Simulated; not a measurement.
SrZrO₃

Input file:

```
crystal:
  lattice:
    - [-2.91448586, 4.09196488, 2.92320083]
    - [2.91448586, -4.09196488, 2.92320083]
    - [2.91448586, 4.09196488, -2.92320083]
  atoms:
    - { symbol: Sr, position: [0.2394591, 0.4894591, 0.75] }
    - { symbol: Sr, position: [0.7605409, 0.5105409, 0.25] }
    - { symbol: Zr, position: [0.5, 0.0, 0.5] }
    - { symbol: Zr, position: [0.0, 0.0, 0.0] }
    - { symbol: O, position: [0.66802168, 0.91802168, 0.75] }
    - { symbol: O, position: [0.33197832, 0.08197832, 0.25] }
    - { symbol: O, position: [0.20501903, 0.5, 0.20501903] }
    - { symbol: O, position: [0.79498097, 0.0, 0.29498097] }
    - { symbol: O, position: [0.20501903, 0.0, 0.70501903] }
    - { symbol: O, position: [0.79498097, 0.5, 0.79498097] }
basis:
  ecutwfc: 420
kpoints:
  mp_grid: { grid: [6, 6, 6] }
hamiltonian:
  xc: pbe
scf:
  occupations: { method: gaussian, width: 0.02 }
output:
  forces: true
  stress: true
  eigenvalues: true
  populations: true
  write_density: true
  write_potential: true
  elf: true
  volumetric_format: npy
```

Launched as:

```sh
dft run input.yaml --threads 2 --pin off --max-ram 3584MiB --backend cpu --events-out ev --progress --plain --runs-dir out
```

Below, planes, directions and counts refer to the conventional cell (a = 5.83 Å, b = 8.18 Å, c = 5.85 Å, α = 90.00°, β = 90.00°, γ = 90.00°).

Space group Imma; a structure from a database of computed crystals, not necessarily the ambient phase; computed pressure about 3 GPa in this cell.

Method: DFT PBE, scalar-relativistic, plane waves, PAW.

The density is the valence pseudo-density of a PAW calculation; it isn't the true density close to the nuclei.

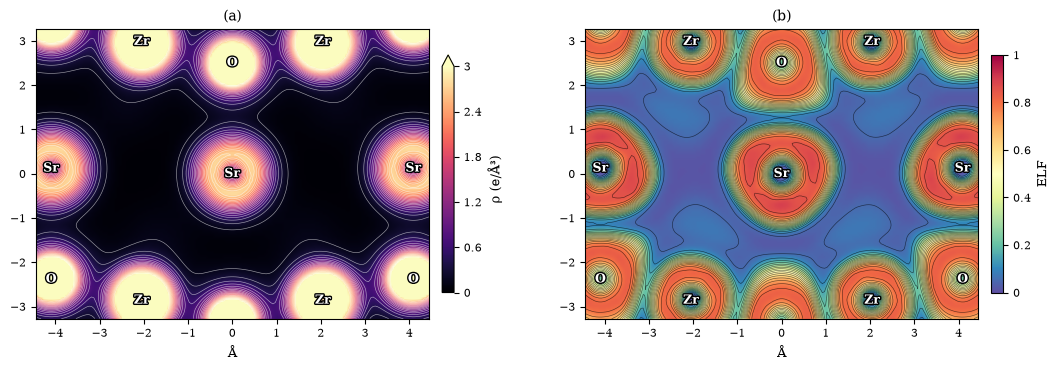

Figure 1. (a) valence pseudo-density; (b) ELF on the (100) plane of the conventional cell.

### What does the map show?

The plane passes through Sr, Zr and O nuclei. Zr–O (2.10 Å): ρ at the midpoint is about 0.67 e/Å³; the ELF peaks at about 0.85 in the valence shell of O, 0.6 Å from its nucleus, and drops to about 0.20 between the two atoms; no shared electron pair shows on this line. Sr–O (2.51 Å): ρ at the midpoint is about 0.26 e/Å³; the ELF is about 0.10 at the midpoint: a largely ionic contact. Between the atoms the lowest density in this plane is 0.02 e/Å³. The features right at Sr and Zr lie inside the PAW spheres, where the map follows smoothed inner orbitals and isn't to be read closely.

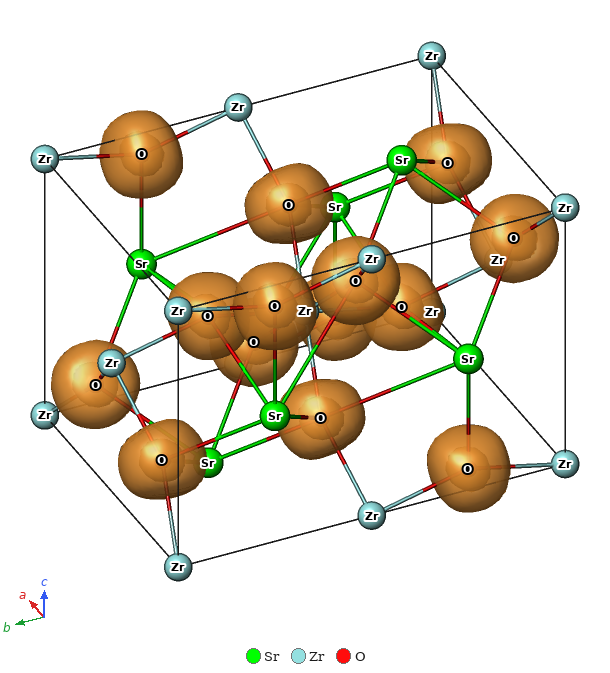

Figure 2. Isosurface of the ELF at 0.75 (orange), seen at an oblique angle. Only the valence region is drawn (cores and ρ < 0.01 e/Å³ removed). Sticks mark near contacts.

### Where are the electrons localised?

The surface consists of twelve regions wrapped around O (the valence shell of each), counted in one cell of 20 atoms. Any copies at cell faces, edges or corners count once.

### Does the calculation make it a metal, or give it a gap?

It is gapped, with a Kohn–Sham gap of 3.6 eV on the k-point mesh (the band edges may lie off the mesh, which would make the gap smaller).

The PBE single point behind this (10 atoms in its input) needed 12 s of wall time on 2 threads of Intel Xeon Platinum 8375C (Ice Lake), with a peak memory of 0.62 GiB. The host was shared, and the program was a development build.
